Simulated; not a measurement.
A series of calculations on B8P9O32

## 1. Relaxation

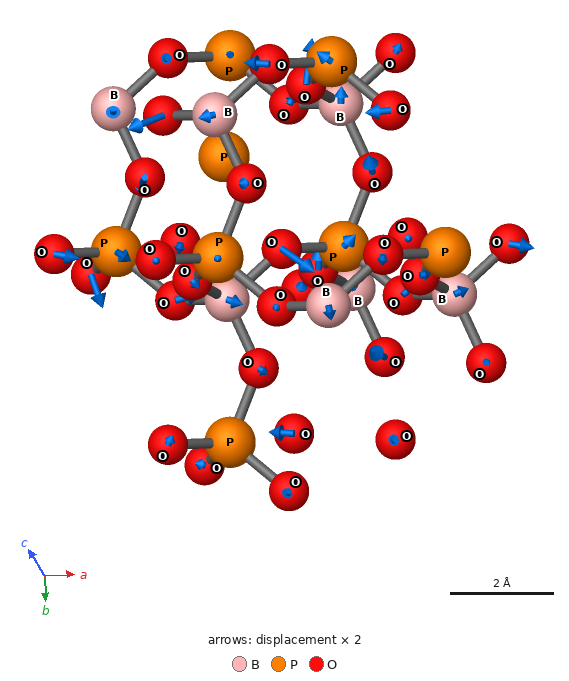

A relaxation of a defect cell of composition B$_{8}$P$_{9}$O$_{32}$. The starting structure is drawn; blue arrows show the displacements, 2 times their true length.

The picture is a ball-and-stick view of the atoms within 5.0 Å of the atom that moves most (axes of the cell of the calculation (origin shifted)), seen from a free direction.

Case: P interstitial, charge +0, atoms relaxed at the host's cell.

Computed with DFT PBE, scalar-relativistic, plane waves, PAW. Settings: plane-wave cutoff 420 eV; k-point mesh 2 × 2 × 2; occupations gaussian; smearing width 0.01 eV; collinear spin; atoms relaxed in a fixed cell; force threshold 0.025 eV/Å; at most 45 steps.

> Atoms of which element are displaced furthest, and by how much?

Oxygen: up to 0.46 Å, against 0.19 Å for phosphorus.

> What did the optimiser do to the structure, and how much energy did it gain?

The largest moves, 0.46 Å, are those of O atoms. By element the largest moves are O 0.46 Å, P 0.19 Å, B 0.18 Å. The cell stays as it was. Among the contacts that change: O–P 2.127 → 2.489 Å, B–O 1.473 → 1.455 Å, O–P 1.546 → 1.529 Å, B–O 1.473 → 1.486 Å. Among the angles between lasting bonds that change: O–B–O 108.3° → 100.8°, O–P–O 113.1° → 107.2°, B–O–P 134.1° → 139.6°. The energy falls by 2.429 eV per cell of the calculation in 8 accepted moves (9 points after the start). The largest force component goes from 1.6 to 0.0059 eV/Å. 1 step only repeated the SCF at the same geometry.

## 2. Relaxation

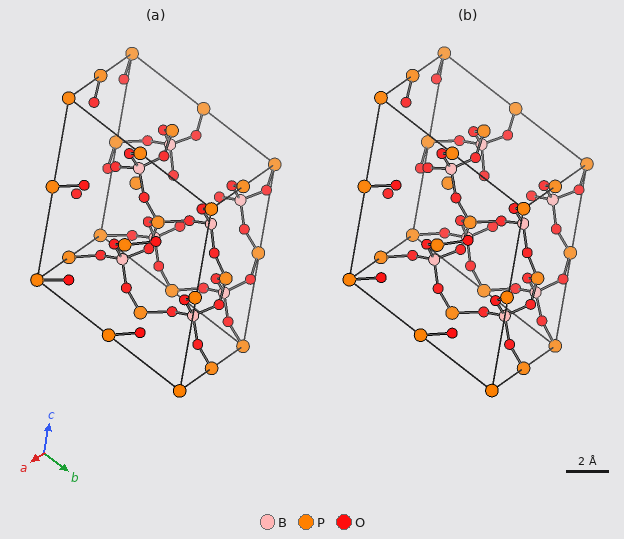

The structure of a defect cell of composition B₈P₉O₃₂ (cell charge +2) before (left) and after (right) a relaxation, at one scale.

The picture is a ball-and-stick view of the cell of the calculation, seen slightly off an axis.

Case: P interstitial, charge +2, atoms relaxed at the host's cell.

Computed with DFT PBE, scalar-relativistic, plane waves, PAW. (plane-wave cutoff 420 eV; k-point mesh 2 × 2 × 2; occupations gaussian; smearing width 0.01 eV; collinear spin; atoms relaxed in a fixed cell; force threshold 0.025 eV/Å; at most 45 steps)

Q: Summarise the run.

A: The largest moves, 0.12 Å, are those of O atoms. Largest moves by element: O 0.12 Å, B 0.04 Å, P 0.03 Å. The lattice vectors keep their values. Among the contacts that change: B–O 1.527 → 1.560 Å, O–P 1.574 → 1.602 Å, B–O 1.451 → 1.439 Å, B–O 1.478 → 1.468 Å. Bond angles that change, for instance: O–P–O 118.2° → 111.9°, O–B–O 111.0° → 106.3°, B–O–P 137.0° → 133.9°. The energy falls by 0.392 eV per cell of the calculation in 5 geometry steps. Largest force component: 1.3 eV/Å at the start, 0.019 eV/Å at the end. Cost: 2.4 min on 4 threads of Arm Neoverse V1, on a shared host, peak memory 2.1 GiB.

Limits of the set-up: the cell is charged, on a uniform background, and energies carry no finite-size correction.

## 3. Defect

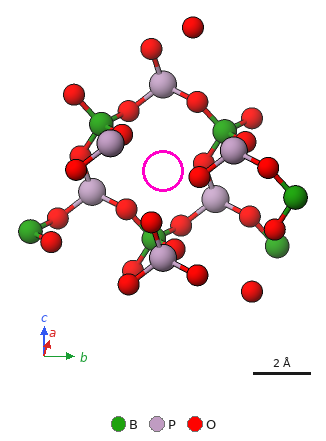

Perfect BPO₄. Style: ball-and-stick. Shown: the atoms within 5.4 Å of one point, in a slice 5.0 Å thick across the line of sight, from a free direction.

Level of theory: DFT PBE, scalar-relativistic, plane waves, PAW. (plane-wave cutoff 420 eV; k-point mesh 2 × 2 × 2; occupations gaussian; smearing width 0.01 eV; collinear spin) The cell is small and the k-mesh coarse, so the numbers are rough. A uniform background neutralises the charged cell. The axes drawn are those of the host's conventional cell.

An extra phosphorus atom is put between the host's atoms (an interstitial) at the ringed place, in charge state +2. The supercell has 48 sites, and the atoms are relaxed at the host's cell.

> How do the neighbours respond?

The P atom starts with 4 O at 2.13 Å around its place and ends with 4 O at 2.10 Å. Of the host's atoms, an oxygen atom moves furthest from its site, by 0.15 Å. The cell's net moment is 1.00 μB.

The relaxed defect, seen from the same direction:

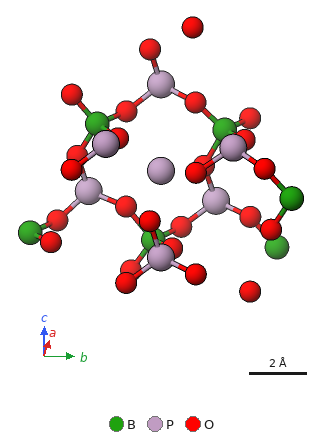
